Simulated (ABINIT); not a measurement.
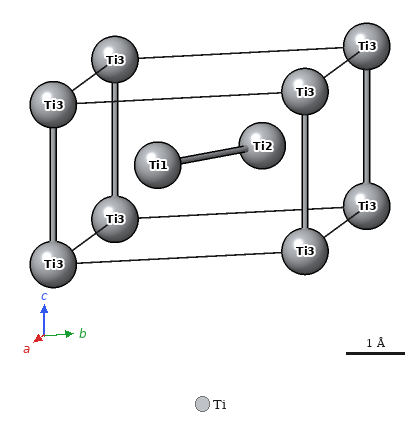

**Figure 1.** The input geometry (ball-and-stick view of the cell of the calculation, seen slightly off an axis; atoms are numbered from 1 in the order of the input). An atom can appear more than once, as a periodic image.

# Geometry relaxation, with input and output: Ti

Ti (P6/mmm, 3 atoms in the cell), computed with Kohn-Sham DFT of a periodic cell, PBE with D3(BJ), JTH PAW PBE v2.0, no spin polarisation (ABINIT 10.8.3).

The structure derives from a Materials Project entry. The input holds or restrains some coordinates.

**Output**
```
Step          Energy          fmax
BFGS:    0    -4789.710408        0.534226
BFGS:    1    -4789.721670        0.442251
BFGS:    2    -4789.746457        0.031058
BFGS:    3    -4789.746631        0.014124
converged True
cell (A) [[4.50066, 0.0, -0.0], [-2.25033, 3.89769, 0.0], [-0.0, -0.0, 2.78488]]
energy -4789.746631 eV
forces (eV/A)
[[-0.  0.  0.]
 [ 0. -0. -0.]
 [ 0.  0.  0.]]
stress (GPa, Voigt, tension positive) [ 0.0742  0.0742 -0.139  -0.      0.     -0.    ]
```

**Trajectory as extended XYZ (Å, eV, eV/Å), 4 frames, from step=0 to step=3**
```
3
Lattice="4.5674 0.0000 0.0000 -2.2837 3.9555 0.0000 0.0000 0.0000 2.8262" Properties=species:S:1:pos:R:3:forces:R:3 step=0 energy=-4789.71041
Ti    2.2837    1.3185    1.4131    0.0000   0.0000   0.0000
Ti    0.0000    2.6370    1.4131    0.0000   0.0000   0.0000
Ti    0.0000    0.0000    0.0000    0.0000   0.0000   0.0000
3
Lattice="4.5560 0.0000 0.0000 -2.2780 3.9456 0.0000 0.0000 0.0000 2.8191" Properties=species:S:1:pos:R:3:forces:R:3 step=1 energy=-4789.72167
Ti    2.2780    1.3152    1.4095    0.0000   0.0000   0.0000
Ti    0.0000    2.6304    1.4095    0.0000   0.0000   0.0000
Ti    0.0000    0.0000    0.0000    0.0000   0.0000   0.0000
3
Lattice="4.4990 0.0000 0.0000 -2.2495 3.8963 0.0000 0.0000 0.0000 2.7836" Properties=species:S:1:pos:R:3:forces:R:3 step=2 energy=-4789.74646
Ti    2.2495    1.2988    1.3918    0.0000   0.0000   0.0000
Ti    0.0000    2.5975    1.3918    0.0000   0.0000   0.0000
Ti    0.0000    0.0000    0.0000    0.0000   0.0000   0.0000
3
Lattice="4.5007 0.0000 0.0000 -2.2503 3.8977 0.0000 0.0000 0.0000 2.7849" Properties=species:S:1:pos:R:3:forces:R:3 step=3 energy=-4789.74663
Ti    2.2503    1.2992    1.3924    0.0000   0.0000   0.0000
Ti    0.0000    2.5985    1.3924    0.0000   0.0000   0.0000
Ti    0.0000    0.0000    0.0000    0.0000   0.0000   0.0000
```

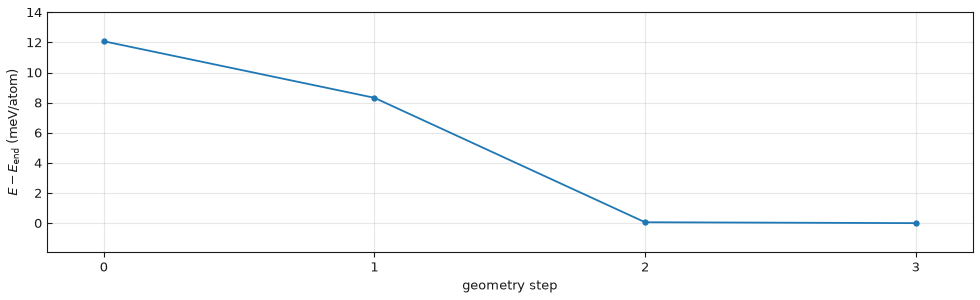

**Figure 2.** Progress of the restrained relaxation, step by step (steps are counted from 0).

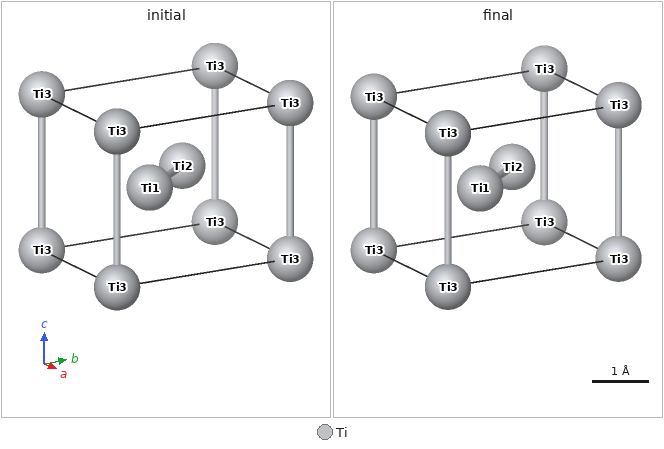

**Figure 3.** Before (left) and after (right) the restrained relaxation, at one scale (ball-and-stick view of the cell of the calculation, seen slightly off an axis). No atom moves by more than 0.005 Å relative to the cell. The volume changes by −4.3 %, with a = b 4.567 → 4.501 Å (−1.5 %), c 2.826 → 2.785 Å (−1.5 %). Among the contacts that change: Ti1–Ti1 2.826 → 2.785 Å, Ti1–Ti2 2.637 → 2.598 Å. The space group stays P6/mmm (No. 191). Over 3 geometry steps the energy falls by 12.1 meV per atom. All forces vanish by symmetry, so only the cell relaxes. (Atoms are counted from 1 in the order of the input.)

The run was set up as follows.

**Input file**
```python
import json, os
import numpy as np
from ase.constraints import FixSymmetry
from ase.optimize import BFGS
from ase.filters import FrechetCellFilter
from ase.units import GPa
from ase.calculators.mixing import SumCalculator
from dftd3.ase import DFTD3
from ase.calculators.abinit import Abinit, AbinitProfile
from ase import Atoms

atoms = Atoms(['Ti', 'Ti', 'Ti'],
              cell=[[4.5673748306, 0.0, 0.0], [-2.2836874153, 3.9554626319, 0.0], [0.0, 0.0, 2.82624427]],
              scaled_positions=[[0.6666666667, 0.3333333333, 0.5], [0.3333333333, 0.6666666667, 0.5], [0.0, 0.0, 0.0]],
              pbc=True)

profile = AbinitProfile(command='abinit', pp_paths=[os.path.abspath('pseudos')])
params = dict(
    pps='pawxml', xc='PBE',
    chksymtnons=0,
    tolsym=1e-05,
    ecut=408.1708,
    pawecutdg=816.3416,
    pawxcdev=0,
    pawovlp=-1,
    kptopt=1,
    ngkpt=[7, 7, 9],
    nshiftk=1,
    shiftk=[0.0, 0.0, 0.0],
    ixc=11,
    nband=22,
    occopt=3,
    tsmear=0.05,
    nstep=100,
    tolvrs=1e-09,
    prtwf=0,
    prtden=0,
    ecutsm=0.5,
)

atoms.calc = SumCalculator([Abinit(profile=profile, directory='run', **params), DFTD3(method='pbe', damping='d3bj')])
atoms.set_constraint(FixSymmetry(atoms, symprec=1e-4))
opt = BFGS(FrechetCellFilter(atoms), trajectory='opt.traj')
converged = opt.run(fmax=0.02, steps=30)
print('converged', converged)
print('cell (A)', np.round(atoms.cell[:], 5).tolist())
energy = atoms.get_potential_energy()
forces = atoms.get_forces()
stress = atoms.get_stress()
print(f'energy {energy:.6f} eV')
print('forces (eV/A)')
print(np.round(forces, 5))
print('stress (GPa, Voigt, tension positive)', np.round(stress / GPa, 4))
json.dump(dict(energy=energy, forces=forces.tolist(), stress=stress.tolist(), cell=atoms.cell.tolist(), frac=atoms.get_scaled_positions(wrap=False).tolist()), open('results.json', 'w'))
```

**File abinit.in**
```
chksymtnons 0
ecut 408.1708 eV
ecutsm 0.5
ixc 11
kptopt 1
natom 3
nband 22
ngkpt
7 7 9
nshiftk 1
nsppol 1
nstep 100
occopt 3
pawecutdg 816.3416 eV
pawovlp -1
pawxcdev 0
prtden 0
prtwf 0
shiftk
0.0 0.0 0.0
tolsym 1e-05
tolvrs 1e-09
tsmear 0.05 eV
#Definition of the unit cell
acell
1.00000000000000 1.00000000000000 1.00000000000000 Angstrom
rprim
4.50066173056076 0.00000000000000 -0.00000000000000
-2.25033086528038 3.89768739250605 0.00000000000000
-0.00000000000000 -0.00000000000000 2.78487935772549
chkprim 0 # Allow non-primitive cells
#Definition of the atom types
ntypat 1
znucl 22
#Enumerate different atomic species
typat
 1 1 1
pseudos "./pseudos/Ti.GGA_PBE-JTH.xml"
#Definition of the atoms
xcart
4.25250902832281 2.45518723174245 2.63132963979891
0.00000000042525 4.91037446373041 2.63132963979891
0.00000000042525 -0.00000000024552 -0.00000000000000
chkexit 1 # abinit.exit file in the running directory terminates after the current SCF
```

Command:
```bash
python run.py
```

**Summary**

| quantity | value |
| --- | --- |
| outcome | converged under the restraints of the input |
| space group (tolerance 0.01 Å) | P6/mmm (191) |
| electrons treated | 36 |
| free energy | −4789.7465 eV |
| dispersion energy | −1.9275 eV |
| gap on the k-point mesh | none (metallic) |
| pressure | 0.00 GPa |
| final volume | 48.85 Å³ |
| largest force (length of the vector) at the end, held atoms and coordinates included | under 0.001 eV/Å |
| final cell | a = 4.501 Å, b = 4.501 Å, c = 2.785 Å, α = 90.00°, β = 90.00°, γ = 120.00° |
| hardware | 1 thread of Arm Neoverse V2, 24 GiB of memory available, shared host |
| wall time | 2.1 min |
| peak memory | 0.12 GiB |
